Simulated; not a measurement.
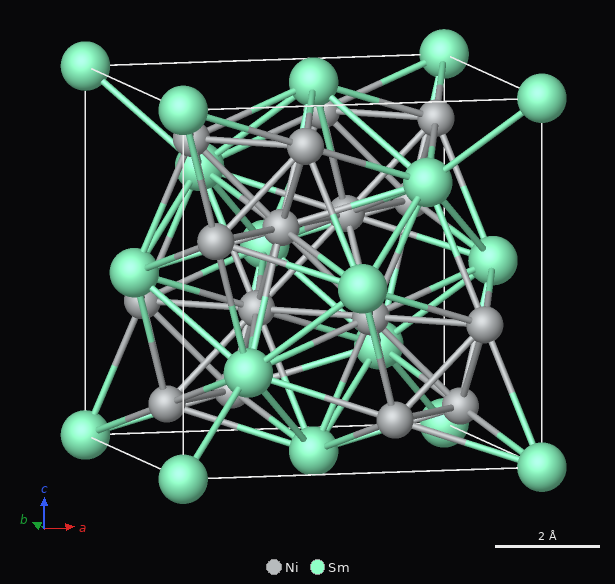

Structure drawing (ball-and-stick), viewed slightly off an axis. Atoms at the boundary of the conventional unit cell (the box) are drawn once for each face, edge or corner they touch.

Edges and angles: a = 7.16 Å, b = 7.16 Å, c = 7.16 Å, α = 90.00°, β = 90.00°, γ = 90.00°.

Pairs joined by sticks: Ni–Ni up to 2.84 Å, Ni–Sm up to 3.33 Å, Sm–Sm up to 3.40 Å (cut-off distances).

The composition is SmNi2.

> What are the crystal system and the lattice centring?

Face-centred cubic.

> Which space group does it belong to?

Fd-3m (No. 227), with Ni on 16d and Sm on 8a.

> Which known structure type is this?

Cubic Laves phase (C15, MgCu₂ type).

> Which atoms are bonded to Ni?

Each Ni has six Ni and six Sm (about 2.5 Å to Ni, 3.0 Å to Sm).

> How far does the bonding extend?

The bonds build a three-dimensional framework.

The geometry is that of a structure as deposited in the Crystallography Open Database, scaled to 97.3 % of the listed volume, without relaxation. The program was used for an electronic-structure calculation on it.

The run behind this (6 atoms in its input) took 79 s (wall time) on one thread (processor not recorded). The program was a development build.
